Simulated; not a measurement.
Single-point calculation of TaN

System: TaN (P1, 8 atoms in the cell).
Method: DFT, PBEsol, paw_fr, spin-orbit coupling.

The structure derives from an entry of the Crystallography Open Database.

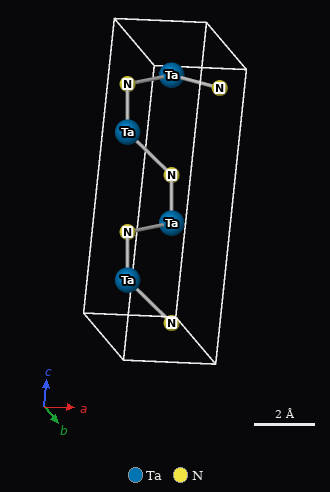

The structure (ball-and-stick view of the cell of the calculation, set on other vectors, seen at an oblique angle).

## The input
```yaml
crystal:
  lattice:
    - [-3.1222862254, 0.0, 0.0]
    - [-1.5611431127, -2.7039791891, 0.0]
    - [-0.5203810376, -0.9013263964, 12.1049231048]
  atoms:
    - { symbol: Ta, position: [0.3333333333, 0.0270684736, 0.9187945792] }
    - { symbol: Ta, position: [0.3333333333, 0.1937351403, 0.4187945792] }
    - { symbol: Ta, position: [0.6666666667, 0.6104018069, 0.1687945792] }
    - { symbol: Ta, position: [0.6666666667, 0.4437351403, 0.6687945792] }
    - { symbol: "N", position: [0.3333333333, 0.3062648597, 0.0812054208] }
    - { symbol: "N", position: [0.3333333333, 0.1395981931, 0.5812054208] }
    - { symbol: "N", position: [0.6666666667, 0.5562648597, 0.3312054208] }
    - { symbol: "N", position: [0.6666666667, 0.3895981931, 0.8312054208] }
  symmetry: { detect: false }
basis:
  ecutwfc: "800 eV"
kpoints:
  mp_grid: { grid: [14, 14, 4] }
hamiltonian:
  xc: pbesol
  pseudopotentials: { kind: paw_fr }
scf:
  occupations: { method: gaussian, width: 0.15 }
output:
  forces: true
  eigenvalues: true
  stress: true
magnetization:
  noncollinear: true
  spin_orbit: true
```

Run as:
```bash
dft run input.yaml --threads 4 --pin off --max-ram 8192MiB --backend cpu --events-out ev --progress --plain --runs-dir out
```

## Output
```
Engine: dft, x86_64-unknown-linux-gnu
Pseudopotentials: kind: paw_fr
Pseudopotential: Ta, paw_fr, valence charge 13, recommended cutoff 420 eV (normal), Ta.paw#standard-fr
Pseudopotential: N, paw_fr, valence charge 5, recommended cutoff 420 eV (normal), N.paw#standard-fr
Functional definition: PBEsol
  exchange = pbesol_x
  correlation = pbesol_c
non-collinear run that drives no moment, with spin-orbit: no starting moment large enough to seed its density (crystal.atoms[].spin), no starting occupations that ask for one, no magnetisation constraint and no magnetic field, so the semilocal B_xc is pinned to zero
name one with --spill-dir DIR, on a local disk that has 4.88 GiB free on top of a fifth of its size, which is kept free (a 1 TiB disk: 209.68 GiB free)
with nothing else changed it takes a maximum of at least 11.49 GiB, with nothing to spare, and 12.64 GiB leaves up to a tenth: --max-ram 12.64GiB where that set the maximum, else more of the term that did, and with no share typed, where 12.64 GiB is over 0.88 of the host's memory or its container's limit, a share of 0.88 or more that holds the maximum too (--max-ram-frac F), where one does; The budget is ten elevenths of this run's memory maximum, which was set by `override`, `--max-ram`. Only more of that lifts it, as far as the next of its terms, where there is one: `probe`, the memory found free on the host or within its container's limit (plus what this process already holds); `hard-limit-fraction`, `--max-ram-frac`'s share of the host's memory or its container's limit, at most the whole. Or run on fewer --threads (every phase holds memory for each worker), or reduce the deck (k-points, bands, cutoff, basis.xc_grid; a resume cannot: its deck is fixed); --dry-run prints the memory plan (there is none under scf.eigensolver.kind: dense, nor of a phonons: deck that is refused for the q-mesh of its integrals; under relax.cell it leaves out what runs after the relaxation; the manual's page Python interface lists what else it leaves out, under The engine at run.memory_plan())
```

## What the run reported

| quantity | value |
| --- | --- |
| outcome | refused by the program |
| space group (tolerance 0.01 Å) | P1 (1) |
| hardware | 4 threads of Intel Xeon @ 2.50GHz (Skylake/Cascade Lake), 189 GiB of memory available, shared host |

## Diagnosis

Settings noted for this run: hamiltonian.pseudopotentials set to {"kind": "paw_fr"}; magnetization set to {"noncollinear": true, "spin_orbit": true}; basis.ecutwfc set to 800 eV (from 520.0); crystal.symmetry set to {"detect": false}. The program refused the input: “memory limit exceeded: the `cold-start seed` phase needs 11.49 GiB against the run's memory maximum of 8.00 GiB; largest carriers: wavefunctions 10.80 GiB, unmodelled-tail allowance 0.36 GiB, plane-wave basis 0.24 GiB, ion tables 0.08 GiB, trial-orbital tables 0.01 GiB …”

Timing: the run behind this (8 atoms in its input) lasted 3.7 s of wall time on 4 threads of Intel Xeon at 2.5 GHz (Skylake/Cascade Lake). The machine was shared with other jobs. The program was a development build.
